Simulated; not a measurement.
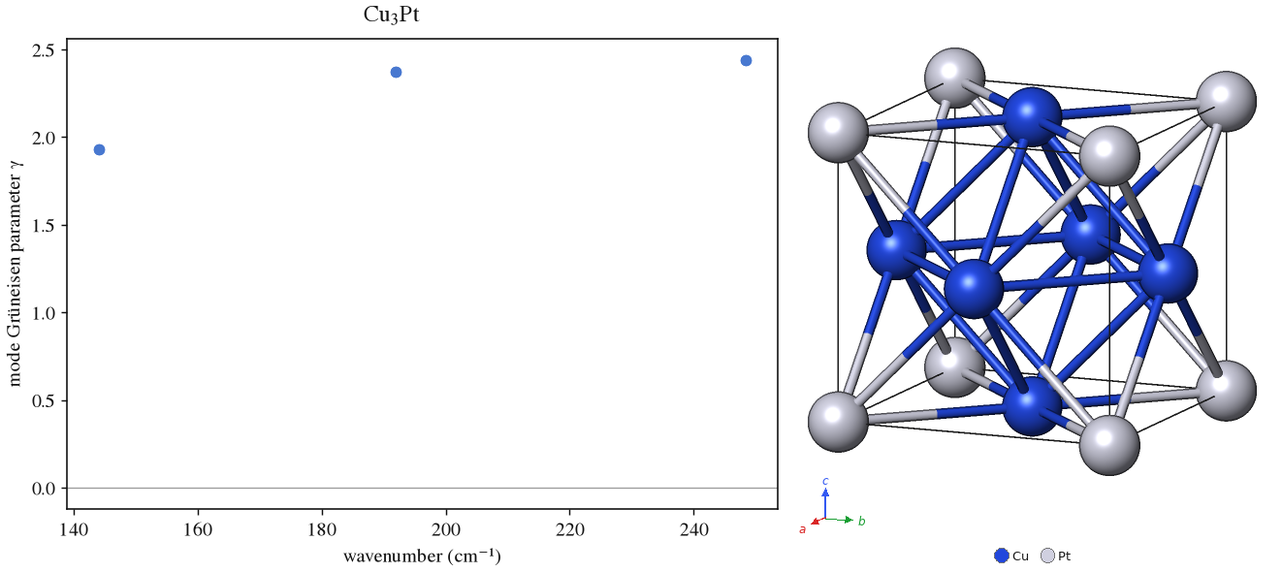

The figure shows the mode Grüneisen parameters against frequency for Cu₃Pt, space group Pm-3m (No. 221). The cell is drawn beside the plot.

Structure:
```yaml
crystal:
  lattice:
    - [3.62950, 0.00000, 0.00000]
    - [0.00000, 3.62950, 0.00000]
    - [0.00000, 0.00000, 3.62950]
  atoms:
    - { symbol: Cu, position: [0.00000, 0.50000, 0.50000] }
    - { symbol: Cu, position: [0.50000, 0.00000, 0.50000] }
    - { symbol: Cu, position: [0.50000, 0.50000, 0.00000] }
    - { symbol: Pt, position: [0.00000, 0.00000, 0.00000] }
```

Method: mode Grüneisen parameters, minus d ln(frequency) over d ln(volume), from cells at 0.98 and 1.02 times the rest volume with shape and atoms relaxed, modes matched by rank; plane waves with PAW datasets, Γ-centred k mesh. Level: LDA, no spin polarisation.

- wave cutoff: 420 eV
- k mesh: 12×12×12
- occupations: Fermi–Dirac
- smearing width: 0.15 eV
- phonon method: linear response
- q mesh: 1×1×1

What range do the mode Grüneisen parameters cover, and does any mode soften under pressure?

They run from 1.93 to 2.44; none is negative, so every mode shown stiffens under compression.

Keep in mind: metal sensitive to the k mesh.

Wall times: LDA single point (2 runs, 4 atoms), 10 to 14 s each; LDA cell relaxation (4 atoms), 38 s; LDA phonon run (3 runs), 6.3 to 7.7 min each. They ran on one thread of Arm Neoverse V2 or Intel Xeon Platinum 8259CL (Skylake/Cascade Lake). The times give a sense of scale, and aren't a controlled comparison. The hosts were shared with other jobs. The program was a development build.
